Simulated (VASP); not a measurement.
## Energy of TaAl₃ along an even scaling of the cell

System: TaAl₃ (I4/mmm, 4 atoms in the cell).
Method: Kohn-Sham DFT of a periodic cell, PBEsol, VASP PAW PBE potentials, recommended, no spin polarisation (VASP 6.6.1).

The 7 runs differ only in the geometry, by an even scaling of the cell at fixed fractional positions. The structure derives from an entry of the Crystallography Open Database.

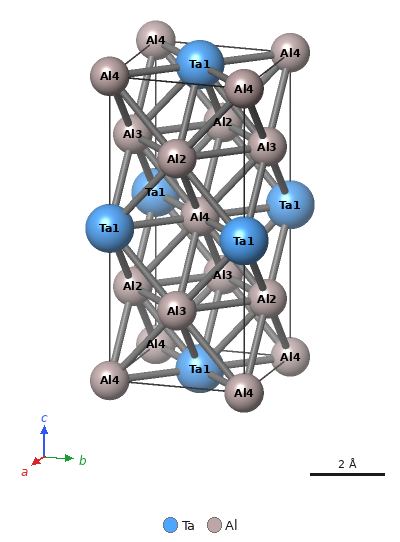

Figure 1. The structure of run 4 (ball-and-stick view of the cell 2 times as large as that of the calculation, set on its symmetry axes, seen slightly off an axis; atoms are numbered from 1 in the order of the input). An atom can appear more than once, as a periodic image.

### INCAR of run 4
```
  ALGO = Normal
  EDIFF = 1E-7
  ENCUT = 520
  GGA = PS
  ISIF = 2
  ISMEAR = -1
  LASPH = True
  LCHARG = False
  LREAL = False
  LWAVE = False
  NBANDS = 18
  NELM = 80
  PREC = Accurate
  SIGMA = 0.05
```

### KPOINTS of run 4
```
k-points
0
Gamma
  10 10 10
```

### POSCAR of run 4
```
TaAl3
1.0
   -1.9206000000      1.9206000000      4.2701000000
    1.9206000000     -1.9206000000      4.2701000000
    1.9206000000      1.9206000000     -4.2701000000
Ta Al
1 3
Direct
    0.5000000000      0.5000000000      0.0000000000
    0.2500000000      0.7500000000      0.5000000000
    0.7500000000      0.2500000000      0.5000000000
    0.0000000000      0.0000000000      0.0000000000
```

Command:
```bash
cat potpaw_PBE.64/Ta_pv/POTCAR potpaw_PBE.64/Al/POTCAR > POTCAR
mpirun -np 1 vasp_std > vasp.out
```

Run 2 differs from it as follows:
```diff
-   -1.9206000000      1.9206000000      4.2701000000
-    1.9206000000     -1.9206000000      4.2701000000
-    1.9206000000      1.9206000000     -4.2701000000
+   -1.8946427640      1.8946427640      4.2123888714
+    1.8946427640     -1.8946427640      4.2123888714
+    1.8946427640      1.8946427640     -4.2123888714
```

### Results, with one run withheld

```tsv
run	volume per atom (Å³)	free energy per atom, from the lowest run given (meV)	pressure (GPa)
1	14.806	18.56	8.05
2	15.121	?	?
3	15.436	0.16	1.49
4	15.751	0.00	−1.32
5	16.066	5.10	−3.86
6	16.381	14.94	−6.15
7	16.696	29.07	−8.22
```

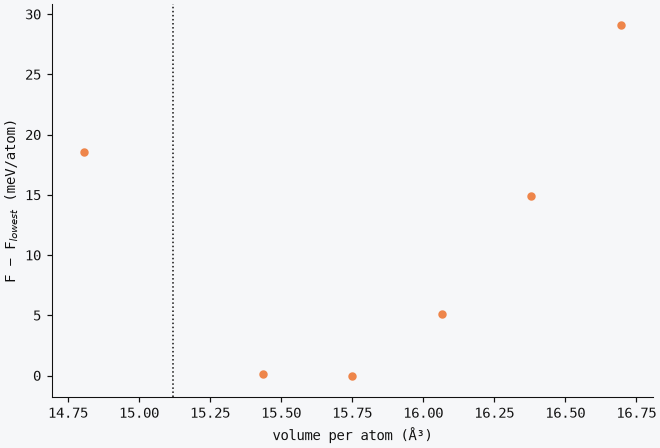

Figure 2. Free energy per atom of the runs given; the dotted line marks run 2.

Fit the runs given and predict run 2.

A cubic polynomial in V^(−2/3) (the Birch–Murnaghan form), fitted to the 6 runs given, misses them by under 0.01 meV per atom. With x = V^(−2/3) − 0.15858 Å⁻², it reads F = 0.87344 − 1876 x + 5.9226e+05 x² + 1.0854e+05 x³ (meV per atom). At run 2 it gives 6.14 meV per atom, and the run itself gives 6.14. The slope of the fit gives a pressure −dF/dV of 4.62 GPa there, and the run prints 4.60 GPa. The fit has its minimum at 15.601 Å³ per atom, where V d²F/dV² gives 139 GPa. Cell shape and fractional positions are held, so this is the stiffness under even scaling; the relaxed bulk modulus wasn't computed.

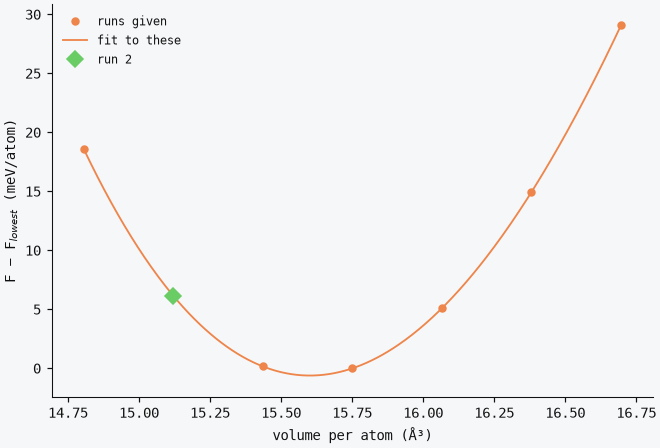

Figure 3. The fit and the withheld run.

### OSZICAR and lines of OUTCAR (run 2)
```
N       E                     dE             d eps       ncg     rms          rms(c)
DAV:   1     0.833375529365E+02    0.83338E+02   -0.93631E+03  3688   0.967E+02
DAV:   2    -0.241796156008E+02   -0.10752E+03   -0.10476E+03  4614   0.234E+02
DAV:   3    -0.267697980631E+02   -0.25902E+01   -0.25576E+01  4784   0.322E+01
DAV:   4    -0.267941735688E+02   -0.24376E-01   -0.24350E-01  4446   0.342E+00
DAV:   5    -0.267946141776E+02   -0.44061E-03   -0.44059E-03  4608   0.471E-01    0.156E+01
DAV:   6    -0.261920546890E+02    0.60256E+00   -0.18620E+00  4226   0.838E+00    0.698E+00
DAV:   7    -0.260954040515E+02    0.96651E-01   -0.14927E-01  4020   0.215E+00    0.303E+00
DAV:   8    -0.260728430733E+02    0.22561E-01   -0.25676E-02  4502   0.109E+00    0.357E-01
DAV:   9    -0.260722937891E+02    0.54928E-03   -0.10016E-03  4464   0.213E-01    0.115E-01
DAV:  10    -0.260722780025E+02    0.15787E-04   -0.11487E-04  4252   0.733E-02    0.301E-02
DAV:  11    -0.260722719732E+02    0.60294E-05   -0.15956E-05  4198   0.330E-02    0.477E-03
DAV:  12    -0.260722717704E+02    0.20272E-06   -0.16159E-06  4172   0.741E-03    0.142E-03
DAV:  13    -0.260722717675E+02    0.29343E-08   -0.11659E-07  2600   0.208E-03
   1 F= -.26072272E+02 E0= -.26069542E+02  d E =-.545900E-02
[... from OUTCAR:]
  free energy    TOTEN  =       -26.07227177 eV
  energy without entropy =      -26.06681277  energy(sigma->0) =      -26.06954227
 E-fermi :   8.3918     XC(G=0): -11.3760     alpha+bet :-16.1350
  free  energy   TOTEN  =       -26.0722717675 eV
  energy  without entropy=      -26.0668127662  energy(sigma->0) =      -26.06954227
```

Notes: Spin–orbit coupling is left out, which matters for Ta.

Wall-clock times with 4 atoms in the input: PBEsol equation of state (6 runs), 69 to 78 s each; PBEsol single point, 75 s. They ran on one MPI rank of Intel Xeon 6975P-C (Granite Rapids). The times give a sense of scale, and aren't a controlled comparison. The hosts were shared with other jobs, which can slow a run.
